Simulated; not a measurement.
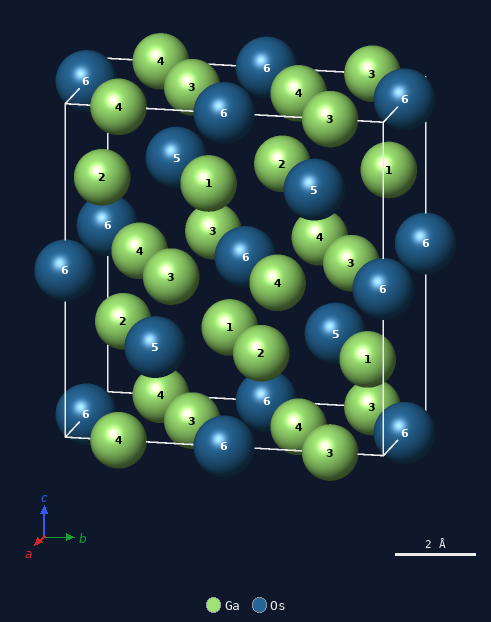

**Figure 1.** The input geometry (spheres-only view of the cell 4 times as large as that of the calculation, set on its symmetry axes, seen slightly off an axis; atoms are numbered from 1 in the order of the input). An atom can appear more than once, as a periodic image.

# Ga$_{2}$Os: band-structure calculation

System: Ga$_{2}$Os (6 atoms in the cell).
Method: DFT, r2SCAN, plane waves, PAW, no spin polarisation.

The structure derives from a Materials Project entry. The geometry comes from this level: r2SCAN. Figures and captions count atoms from 1; the log counts them from 0 in places.

### Input
```yaml
crystal:
  lattice:
    - [0.0, 4.1285699016, 4.3528424565]
    - [2.3589103727, 0.0, 4.3528424565]
    - [2.3589103727, 4.1285699016, 0.0]
  atoms:
    - { symbol: Ga, position: [0.4173485, 0.0826515, 0.4173485] }
    - { symbol: Ga, position: [0.0826515, 0.4173485, 0.0826515] }
    - { symbol: Ga, position: [0.8326515, 0.1673485, 0.8326515] }
    - { symbol: Ga, position: [0.1673485, 0.8326515, 0.1673485] }
    - { symbol: Os, position: [0.75, 0.75, 0.75] }
    - { symbol: Os, position: [0.5, 0.5, 0.5] }
kpoints:
  mp_grid: { grid: [8, 8, 8] }
  band_path:
    path:
      - [0.0, 0.0, 0.0]
      - [0.5, 0.0, 0.5]
      - [1.0, 0.5, 0.5]
      - [0.5, 0.5, 0.0]
      - [0.0, 0.4050342424, 0.4050342424]
      - [1.0, 0.5949657576, 0.5949657576]
      - [0.5, 0.2418066404, 0.7418066404]
      - [0.5, 0.7581933596, 0.2581933596]
      - [0.5, 0.5, 0.5]
      - [0.0, 0.302083, 0.302083]
    npoints: 1
hamiltonian:
  xc: r2scan
scf:
  occupations: { method: fixed }
  n_extra_bands: 5
output:
  forces: true
  stress: true
  eigenvalues: true
```

Command:
```bash
dft run input.yaml --threads 4 --pin off --max-ram 5529MiB --backend cpu --events-out ev --progress --plain --runs-dir out
```

### Log
```
scf.n_extra_bands = 5 over 42 filled bands (N_el = 84.0): the run solves 47 bands
Engine: dft, x86_64-unknown-linux-gnu
Pseudopotentials: kind: paw
Pseudopotential: Ga, paw, valence charge 13, recommended cutoff 500 eV (meta_gga), Ga.paw
Pseudopotential: Os, paw, valence charge 16, recommended cutoff 500 eV (meta_gga), Os.paw
Functional definition: r2SCAN
  parameter k0 = 0.174
  parameter k1 = 0.065
  parameter a1 = 4.9479
  exchange = r2scan_x(k0 = k0, k1 = k1, a1 = a1)
  correlation = r2scan_c
Crystal: 6 atoms, lattice volume = 84.784 Å³
Basis set: ecut = 500 eV, 2137 PW (Γ), exchange–correlation on 180×160×144 points (64 copies of the dense FFT grid, shifted against one another)
Bands: 47, of which v1, the nominal top of the filled ones, is band 42 counted from 1 (41 counted from 0)
Symmetry: 8 space group operations
Space group: Fddd (ITA 70), of the structure as read, at distance tolerance 4.4e-5 Å
k-points: 95 of 512
Non-local potential: Ga, projectors of the file, l = 0: 2, l = 1: 2, l = 2: 3, l = 3: 1
Non-local potential: Os, projectors of the file, l = 0: 3, l = 1: 2, l = 2: 2, l = 3: 1
PAW form: soft (Blöchl's): semilocal exchange-correlation on the pseudo side does not see the compensation charge
PAW frozen core: Ga, regenerated for the run's functional (the file was generated under x = pbe(κ = 0.804, μ = 0.2195149727645171), c = pbe(β = 0.06672455060314922))
PAW frozen core: Os, regenerated for the run's functional (the file was generated under x = pbe(κ = 0.804, μ = 0.2195149727645171), c = pbe(β = 0.06672455060314922))
PAW one-centre angular grid: Ga, 590 points (default); XC on 160 Gauss nodes
PAW one-centre angular grid: Os, 590 points (default); XC on 160 Gauss nodes
Initial density: superposition of atomic densities (neutral atoms: chi_scale 0, normalization atom), corrected by the library's trained network
Initial wavefunctions: pseudopotential atomic-orbital guess
Functional: x = r2scan, c = r2scan; τ floored in thin density (d = 2e-4 eV/Å³)
SCF iter   1: F=—  HF=-37957.476819 eV  |F-HF|=—  |Δ(HF+E_count)|=         —  Δρ=1.32e-2  dr2=9.58e-2  dr2_τ=7.12e-2  ethr=1.77e-3  ⟨swp⟩=4.2  Hψ=13488  notcnv=0  defer=229
preconditioner: auto → Resta (q_TF=auto, 2.724 Å⁻¹)  ε∞=7.0  [insulator: Δε(μ)=0.785 eV  Ē_g=13.576 eV  n_scr=26 (ndim 8)  ℏωp=33.3 eV  f_vac=0.000  ε∞_Penn≈7.0]
SCF iter   2: F=—  HF=-37957.542651 eV  |F-HF|=—  |Δ(HF+E_count)|=   6.58e-2  Δρ=4.23e-3  dr2=7.46e-3  dr2_τ=2.43e-3  ethr=1.14e-4  ⟨swp⟩=2.0  Hψ=8743  notcnv=0  defer=283
SCF iter   3: F=—  HF=-37957.545628 eV  |F-HF|=—  |Δ(HF+E_count)|=   2.98e-3  Δρ=2.59e-3  dr2=2.39e-3  dr2_τ=1.09e-4  ethr=8.88e-6  ⟨swp⟩=2.0  Hψ=7856  notcnv=0  defer=284
SCF iter   4: F=—  HF=-37957.546416 eV  |F-HF|=—  |Δ(HF+E_count)|=   7.88e-4  Δρ=6.71e-4  dr2=3.47e-4  dr2_τ=1.44e-4  ethr=2.85e-6  ⟨swp⟩=2.0  Hψ=7790  notcnv=0  defer=285
SCF iter   5: F=—  HF=-37957.546534 eV  |F-HF|=—  |Δ(HF+E_count)|=   1.18e-4  Δρ=2.51e-4  dr2=3.45e-5  dr2_τ=1.07e-6  ethr=4.13e-7  ⟨swp⟩=2.0  Hψ=7614  notcnv=0  defer=105
SCF iter   6: F=—  HF=-37957.546582 eV  |F-HF|=—  |Δ(HF+E_count)|=   4.86e-5  Δρ=6.64e-5  dr2=5.63e-6  dr2_τ=1.81e-7  ethr=4.11e-8  ⟨swp⟩=2.0  Hψ=7914  notcnv=0  defer=95
SCF iter   7: F=—  HF=-37957.546585 eV  |F-HF|=—  |Δ(HF+E_count)|=   3.30e-6  Δρ=1.49e-5  dr2=1.24e-7  dr2_τ=1.47e-8  ethr=6.71e-9  ⟨swp⟩=2.0  Hψ=7440  notcnv=0  defer=96
SCF iter   8: F=-37957.546586 eV  HF=-37957.546586 eV  |F-HF|=1.47e-8  |Δ(HF+E_count)|=   1.33e-7  Δρ=4.05e-6  dr2=1.59e-8  dr2_τ=5.41e-10  ethr=1.19e-10  ⟨swp⟩=9.6  Hψ=19908  notcnv=0
SCF 1 converged in 8 iterations: F = -37957.546586 eV  dr2 = 1.59e-8
  greatest PAW one-centre occupation: 1.000 electrons in one spin orbital (limit 2), on the Os atom at site 5 (counted from 0), in its partial waves of l = 0
```

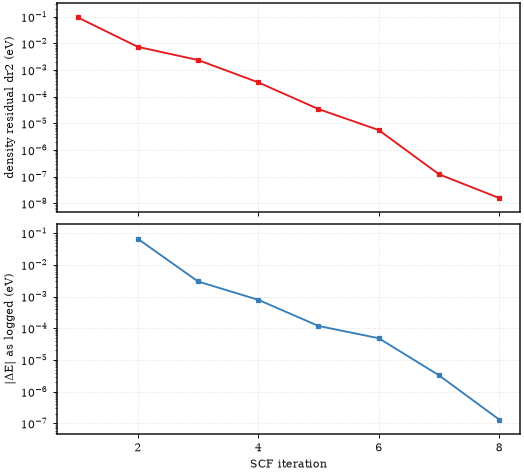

**Figure 2.** Convergence of the self-consistent field: density residual dr2 and size of the energy change against the SCF iteration. The residual falls at every step.

```
NSCF: frozen V_eff on 10 k-points
SCF converged after 8 iterations
Free energy (F): -37957.546586 eV
Harris-Foulkes:  -37957.546586 eV  (|F-HF|=1.47e-8)
Internal energy: -37957.546586 eV  (E = F + TS)
E sigma→0 (E₀):  -37957.546586 eV
Fermi energy:    17.232783 eV
--- Per-component energies (eV) ---
  E_band       = -180.169366
  E_kinetic    = 1600.169323
  E_local      = -7988.895670  (includes V_loc(G=0)·N_el)
  E_nonlocal   = 1704.779834
  E_hartree    = 3731.315969
  E_xc         = -759.926418
  E_vxc        = -874.000379  (∫ρ·V_xc dr)
  E_paw        = -26094.871470  (= ΣΔE_a)
  E_vpaw       = -2135.097124  (= ΣTr[D̂ρ^β])
  E_aug_tail   = -0.000462  (compensation charges beyond the density's cutoff)
  E_vtau       = 50.247583  (kinetic-family band-sum trace: ∫τ·v_τ [+ j·A + Jᵃ·Aᵃ] dr)
  E_ewald      = -10146.735386
  E_core_change = -3.382305  (= ΣΔE_core)
  E_smearing   = -0.000000  (= −TS)
  E_closure    = -0.000000  (closes the sum)
  Σ components = -37957.546586   (vs F -37957.546586, Δ=0.00e0)
--- Forces (eV/Å), atoms counted from 1 ---
  atom   1  Ga     0.00000000     0.00043527    -0.00000000
  atom   2  Ga     0.00000000    -0.00043527    -0.00000000
  atom   3  Ga     0.00000000    -0.00043527     0.00000000
  atom   4  Ga     0.00000000     0.00043527     0.00000000
  atom   5  Os     0.00000000     0.00000000     0.00000000
  atom   6  Os     0.00000000    -0.00000000    -0.00000000
  max |Σ_I F_I| component: 0.00e0 eV/Å
--- Stress (GPa, compression-positive) ---
       -0.013756      -0.000000       0.000000
       -0.000000      -0.012584       0.000000
        0.000000       0.000000      -0.012565
  P = ⅓ Tr σ = -0.0130 GPa (-0.130 kbar)
--- Band table (eV; the first three rows and the last of 95) ---
  k-point 0: bands = ["-70.2207", "-70.2141", "-29.2030", "-29.1196", "-29.0912", "-29.0566", "-29.0454", "-29.0180", "1.7431", "1.7822", "1.8322", "1.8902", "1.9626", "1.9895", "2.0075", "2.0435", "2.0461", "2.0653", "2.0885", "2.0908", "2.1203", "2.1250", "2.1300", "2.1479", "2.1679", "2.2289", "2.2776", "2.3968", "4.4157", "10.2192", "12.4061", "12.5008", "12.6605", "13.0086", "13.4822", "13.9506", "14.0682", "14.2489", "15.4715", "15.6084", "16.7873", "17.2328", "19.6223", "20.6984", "20.8282", "21.0192", "21.2075"]
  k-point 1: bands = ["-70.2205", "-70.2143", "-29.2015", "-29.1248", "-29.0875", "-29.0565", "-29.0453", "-29.0190", "1.7437", "1.7988", "1.8062", "1.9223", "1.9286", "1.9614", "2.0181", "2.0198", "2.0380", "2.0575", "2.0668", "2.1071", "2.1194", "2.1319", "2.1673", "2.1690", "2.1918", "2.2299", "2.2721", "2.3865", "4.6224", "10.1980", "11.5018", "12.0418", "12.6535", "13.7459", "13.9352", "14.0340", "14.1053", "14.4827", "15.1751", "15.6780", "16.4910", "16.7099", "19.4639", "19.7749", "20.1181", "20.5458", "21.3336"]
  k-point 2: bands = ["-70.2200", "-70.2148", "-29.1972", "-29.1354", "-29.0818", "-29.0554", "-29.0450", "-29.0215", "1.7461", "1.7893", "1.8356", "1.8678", "1.9079", "1.9402", "1.9761", "1.9923", "2.0424", "2.0666", "2.0805", "2.1198", "2.1288", "2.1569", "2.1695", "2.1993", "2.2381", "2.2494", "2.2665", "2.3619", "5.2365", "10.0394", "10.3503", "11.7799", "12.6211", "13.2811", "13.7319", "14.2974", "14.6450", "15.1293", "15.2678", "15.6439", "15.8020", "16.6132", "18.7295", "19.3945", "19.6626", "20.4042", "21.5531"]
  k-point 94: bands = ["-70.2174", "-70.2174", "-29.1632", "-29.1632", "-29.0792", "-29.0792", "-29.0267", "-29.0267", "1.7546", "1.7546", "1.9022", "1.9022", "1.9567", "1.9567", "2.0142", "2.0142", "2.0536", "2.0536", "2.0624", "2.0624", "2.1442", "2.1442", "2.2058", "2.2058", "2.2089", "2.2089", "2.3082", "2.3082", "6.7022", "6.7022", "11.6924", "11.6924", "13.4255", "13.4255", "13.5896", "13.5896", "14.3928", "14.3928", "15.9041", "15.9041", "16.2511", "16.2511", "20.3506", "20.3506", "20.7247", "20.7247", "21.2164"]
```

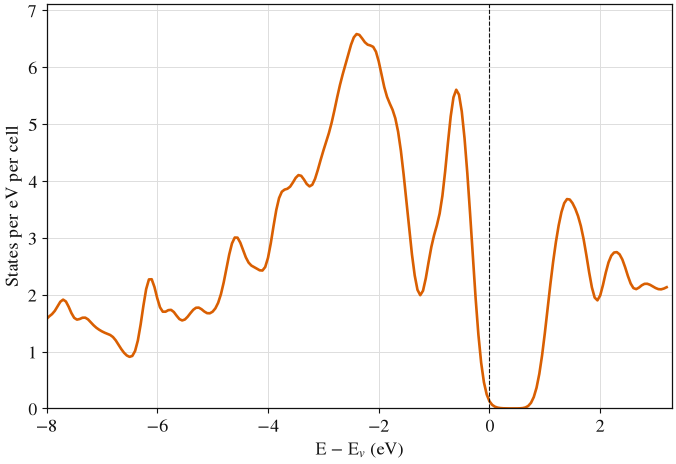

**Figure 3.** Density of states (the curve is built from the levels of the k mesh with Gaussians 0.3 eV wide, which also blur the band edges), with energies from the valence-band top. There is a gap of 0.94 eV on the k-point mesh. Small ripples come from the finite k-point mesh.

### Key numbers

- outcome: converged
- space group (tolerance 0.01 Å): Fddd (70)
- electrons treated: 84
- free energy: −37957.5466 eV
- Fermi energy: 17.233 eV
- gap on the k-point mesh: 0.94 eV
- pressure: −0.01 GPa
- largest force (length of the vector): under 0.001 eV/Å
- hardware: 4 threads of AMD EPYC (Zen 5), 16 GiB of memory available, shared host
- wall time: 5.5 s (CPU time 21 s)
- peak memory: 0.99 GiB

### Remarks

Spin–orbit coupling is left out, which matters for Os.
